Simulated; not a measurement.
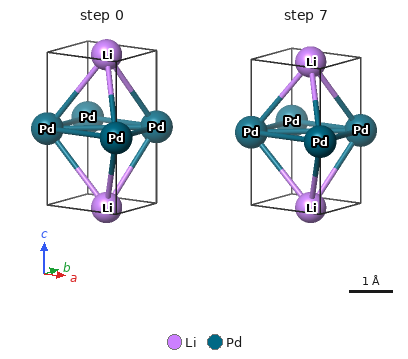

The structure of crystalline LiPd (set up in P-6m2) before (left) and after (right) a relaxation, at one scale.

Style: ball-and-stick. Shown: the cell of the calculation, slightly off an axis.

Case: relaxed at 60 GPa.

All numbers below come from an electronic-structure code, DFT PBE, scalar-relativistic, plane waves, PAW.

Input file:
```yaml
crystal:
  lattice:
    - [2.5778217879, 0.0, 0.0]
    - [-1.2889108939, 2.2324591547, 0.0]
    - [0.0, 0.0, 3.590859893]
  atoms:
    - { symbol: Li, position: [0.6666666667, 0.3333333333, 0.0] }
    - { symbol: Pd, position: [0.0, 0.0, 0.5] }
basis:
  ecutwfc: 420
kpoints:
  mp_grid: { grid: [18, 18, 12] }
hamiltonian:
  xc: pbe
scf:
  occupations: { method: gaussian, width: 0.1 }
output:
  forces: true
  stress: true
  eigenvalues: true
relax:
  adjacent_minimum: "off"
  f_tol: 0.008
  max_steps: 50
  cell: { stress_tol: 0.08, p_target: 60.0 }
```

Run as
```bash
dft run input.yaml --threads 1 --pin off --max-ram 1331MiB --backend cpu --events-out ev --progress --plain --runs-dir out
```

### What changed between the two?

Over 5 accepted moves (7 points after the start) the energy rises by 148 meV per atom. With the target pressure of 60 GPa, the enthalpy E + pV changes by −21.8 meV per atom. All forces vanish by symmetry, so only the cell relaxes. Pressure: 49.55 GPa at the start and 60.00 GPa at the end. At 2 points the geometry stayed and the basis and grid were re-selected for the new cell (energy shift of 0.2 meV per atom at most each time). The atoms keep their places relative to the cell (all moves are under 0.005 Å). The volume changes by −4.4 %, with a = b 2.578 → 2.582 Å (+0.2 %), c 3.591 → 3.422 Å (−4.7 %). Among the contacts that change: Li1–Pd2 2.332 → 2.269 Å, Li1–Li1 2.578 → 2.582 Å, Pd2–Pd2 2.578 → 2.582 Å. The space group stays P-6m2 (No. 187). The run took of the order of 50 core-seconds on a shared host.
